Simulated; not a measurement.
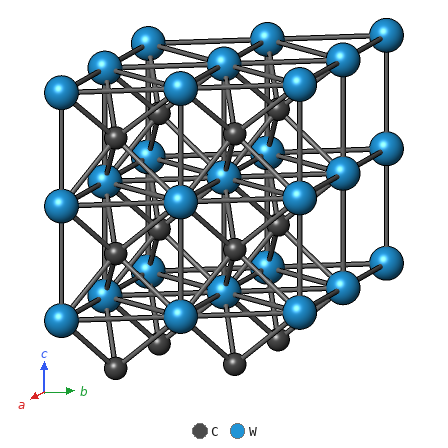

System: OH on a slab of content WC. The picture shows the clean slab (repeated in the plane, vacuum cut away).

Structure:
```
CELL_PARAMETERS angstrom
2.89840 0.00000 0.00000
-1.44920 2.51010 0.00000
0.00000 0.00000 24.06900
ATOMIC_POSITIONS crystal
C 0.66667 0.33333 0.35315
W 0.00000 0.00000 0.41189
C 0.66667 0.33333 0.47063
W 0.00000 0.00000 0.52913
C 0.66667 0.33333 0.58909
W 0.00000 0.00000 0.64524
```

Input of one of the runs behind the figure:
```
crystal:
  lattice:
    - [2.898413667, 0.0, 0.0]
    - [-1.4492068335, 2.5100998663, 0.0]
    - [0.0, 0.0, 26.949029759]
  atoms:
    - { symbol: C, position: [0.6666666667, 0.3333333333, 0.3154102421] }
    - { symbol: W, position: [0.0, 0.0, 0.3678724629] }
    - { symbol: C, position: [0.6666666667, 0.3333333333, 0.4203346839] }
    - { symbol: W, position: [0.0, 0.0, 0.4725807907] }
    - { symbol: C, position: [0.6666666667, 0.3333333333, 0.5261377379] }
    - { symbol: W, position: [0.0, 0.0, 0.5762805] }
    - { symbol: O, position: [0.3333333333, 0.6666666667, 0.6341675562] }
    - { symbol: H, position: [0.3886028299, 0.8237416065, 0.666821793] }
basis:
  ecutwfc: 420
kpoints:
  mp_grid: { grid: [12, 12, 1] }
hamiltonian:
  xc: pbesol
scf:
  occupations: { method: gaussian, width: 0.1 }
output:
  forces: true
  eigenvalues: true
  write_density: true
  write_potential: true
  elf: true
  volumetric_format: npy
relax:
  adjacent_minimum: "off"
  f_tol: 0.03
  max_steps: 70
  constraints: [{ sites: [0, 1, 2] }]
efield:
  axis: 3
  dipole_correction: true
  ramp_width: 0.04
```

Run as:
```bash
dft run input.yaml --threads 2 --pin off --max-ram 5120MiB --backend cpu --events-out ev --progress --plain --runs-dir out
```

Method: adsorption at several starting sites on a slab cut from the named crystal, one adsorbate a surface cell, the lower planes held, the adsorption energy counts from the clean slab and the free, spin-polarised adsorbate, negative where bound, plane waves with PAW datasets, Γ-centred k mesh. Level: PBEsol, no spin polarisation.

crystal formula WC; crystal space group number 187; Miller index h 0; Miller index k 0; Miller index l 1; top plane W; bottom plane C; planes 6; surface cell (1, 1); slab thickness as cut 7.07 Å; vacuum 17 Å; surface area 7.275 Å²; wave cutoff 420 eV; k mesh 12×12×1; occupations Gaussian; smearing width 0.1 eV; boundary dipole corrected; adsorbate OH.

Sites are named by a rule of distances and placed in fractions of the cell vectors a and b; the slab's top layers relax too; key: 1 = top site at (0.00, 0.00); 2 = hollow site at (0.33, 0.67); 3 = bridge site at (0.50, 0.00).

What does the calculation give for the adsorption energy of each starting site?

Among these starts the lowest is no. 3, at −4.288 eV; the next, no. 2, is 0.173 eV higher.

```tsv
starting site	adsorption energy (eV)	height over highest slab atom (Å)	lateral move (Å)	dipole change (e Å)
no. 1	-4.056	1.921	0.04	0.011
no. 2	-4.115	1.426	0.00	0.095
no. 3	-4.288	1.616	0.05	0.088
```

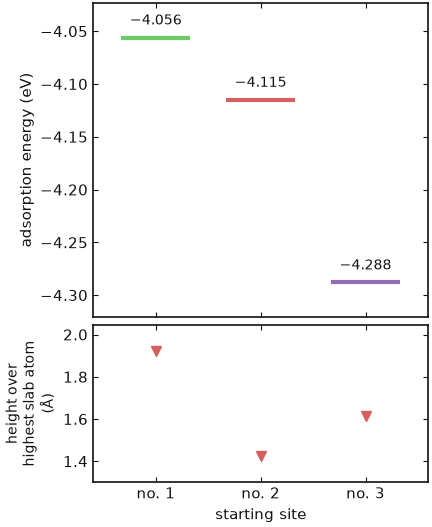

Limits of the calculation: no spin polarisation, a magnetic state may lie lower; xc potential rough in thin density.

Timing: 3 of the runs behind this (PBEsol relaxation; inputs of 8 atoms) needed 2.5 to 3.2 min of wall time each, on 2 threads of Intel Xeon 6975P-C (Granite Rapids). The hosts were shared, and the program was a development build.
